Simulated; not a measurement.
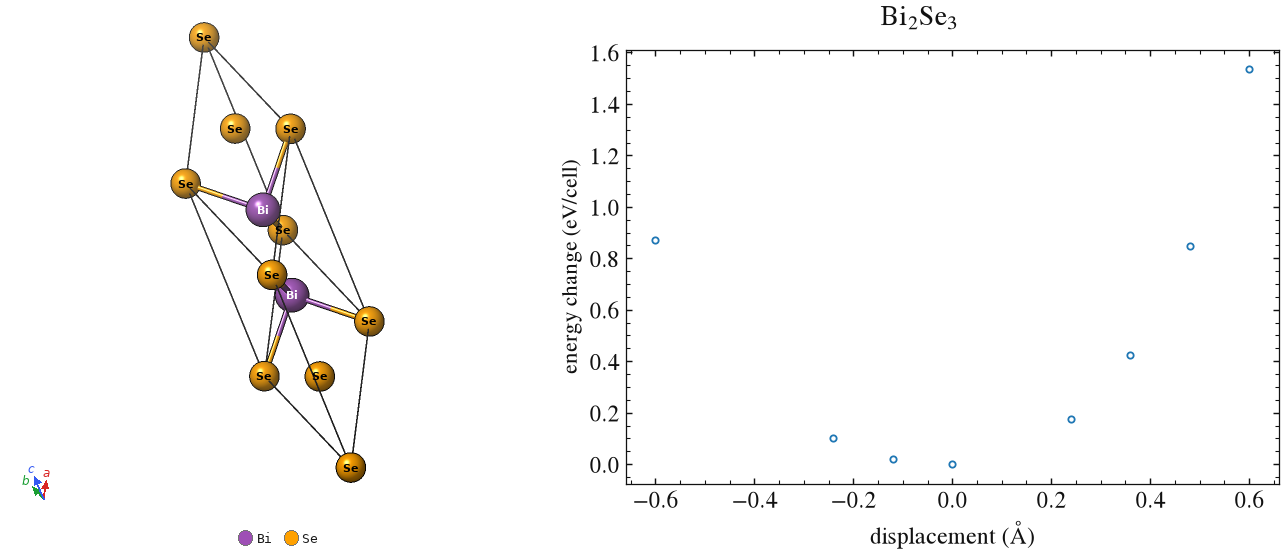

The picture above shows the energy change against displacement for Bi₂Se₃, space group R-3m (No. 166). The cell is drawn beside the plot.

Starting cell:
```yaml
crystal:
  lattice:
    - [2.07150, 1.19598, 9.54533]
    - [-2.07150, 1.19598, 9.54533]
    - [0.00000, -2.39196, 9.54533]
  atoms:
    - { symbol: Bi, position: [0.40080, 0.40080, 0.40080] }
    - { symbol: Bi, position: [0.59920, 0.59920, 0.59920] }
    - { symbol: Se, position: [0.00000, 0.00000, 0.00000] }
    - { symbol: Se, position: [0.21170, 0.21170, 0.21170] }
    - { symbol: Se, position: [0.78830, 0.78830, 0.78830] }
```

How it was computed, with an electronic-structure code: one atom of a crystal moved along a line, all else fixed, by plane-wave density functional theory with PAW datasets, free energies less that of the undisturbed cell; scalar-relativistic. Level: PBEsol, no spin polarisation.

wave cutoff 420 eV; k mesh 12×12×12; occupations Gaussian; smearing width 0.03 eV; k shift (0, 0, 0) (mesh steps); start as given; moved atom 1; direction (−0.7266, −0.4195, 0.5441) (Cartesian unit vector).

The points at displacement −0.48 Å and −0.36 Å are left out of the plot. What values does the calculation give there?

```
displacement (Å)  energy change (eV/cell)
           -0.48                     0.50
           -0.36                     0.25
```

Limits of the calculation: reference crystal is not relaxed.

Run times: 10 of the runs behind this (PBEsol single point; inputs of 5 atoms) took 37 s to 2.3 min of wall time each (median 2.1 min), on 2 threads of Intel Xeon Platinum 8488C (Sapphire Rapids). Launch command: `dft run input.yaml --threads 2 --pin off --max-ram 5120MiB --backend cpu --events-out ev --progress --plain --runs-dir out`. The hosts were shared with other jobs. The program was a development build.
